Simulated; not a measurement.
System: CsBi₂, space group Fd-3m (No. 227).

Structure:
```
CELL_PARAMETERS angstrom
0.00000 4.90899 4.90899
4.90899 0.00000 4.90899
4.90899 4.90899 0.00000
ATOMIC_POSITIONS crystal
Cs 0.50000 0.50000 0.50000
Cs 0.75000 0.75000 0.75000
Bi 0.62500 0.12500 0.12500
Bi 0.12500 0.12500 0.12500
Bi 0.12500 0.12500 0.62500
Bi 0.12500 0.62500 0.12500
```

How it was computed, with an electronic-structure code: third-order Birch-Murnaghan fit to density functional energies at scaled volumes of the given relaxed cell, shape and atoms relaxed at each volume (as far as symmetry leaves them free); energies count from the fitted minimum; plane waves with PAW datasets, Γ-centred k mesh. Level: PBE, no spin polarisation.

```json
{"setting": "wave cutoff", "value": "420 eV"}
{"setting": "k mesh", "value": "6×6×6"}
{"setting": "occupations", "value": "Gaussian"}
{"setting": "smearing width", "value": "0.1 eV"}
```

Predict the energy above the minimum and pressure against volume. The volume takes the values 34.701, 35.884, 37.067, 38.250, 39.433, 40.616, 41.799, 43.376 Å³/atom.

A third-order Birch–Murnaghan fit gives V0 = 39.44 Å³/atom, B0 = 27.6 GPa and B′ = 4.6. The energy above the minimum is 62.2 meV/atom at volume 34.701 Å³/atom and 28.4 meV/atom at 43.376 Å³/atom; the lowest computed point is at volume 39.433 Å³/atom (0.0 meV/atom), in a single well. The pressure falls from 4.75 GPa at volume 34.701 Å³/atom to −2.11 GPa at 43.376 Å³/atom, and changes sign near 39.4 Å³/atom. The solid is metallic at every point.

```tsv
volume (Å³/atom)	energy above the minimum (meV/atom)	pressure (GPa)
34.701	62.2	4.75
35.884	32.9	3.24
37.067	13.8	1.98
38.250	3.3	0.91
39.433	0.0	0.00
40.616	2.9	-0.76
41.799	11.0	-1.41
43.376	28.4	-2.11
```

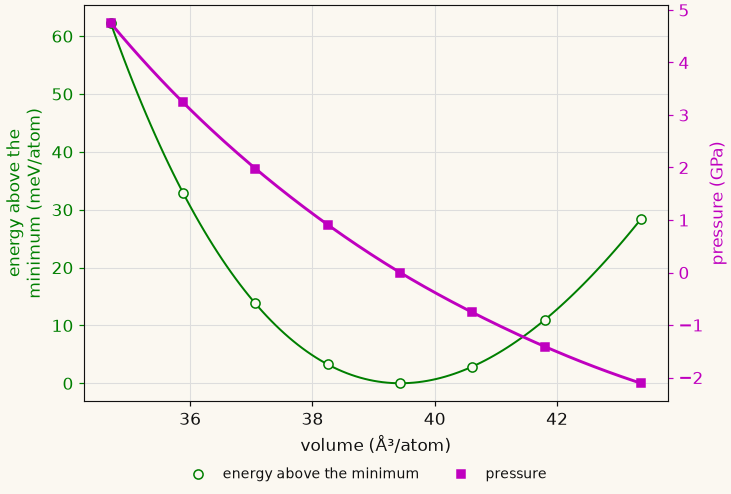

Wall-clock times with 6 atoms in the input, where recorded: PBE single point (7 runs), 6.8 to 10 s each; PBE cell relaxation, 31 s. They ran on one thread of AMD EPYC 7B13 (Zen 3). Launch command: `dft run input.yaml --threads 1 --pin off --max-ram 2560MiB --backend cpu --events-out ev --progress --plain --runs-dir out`. This isn't a like-for-like benchmark. The hosts were shared, and the program was a development build.
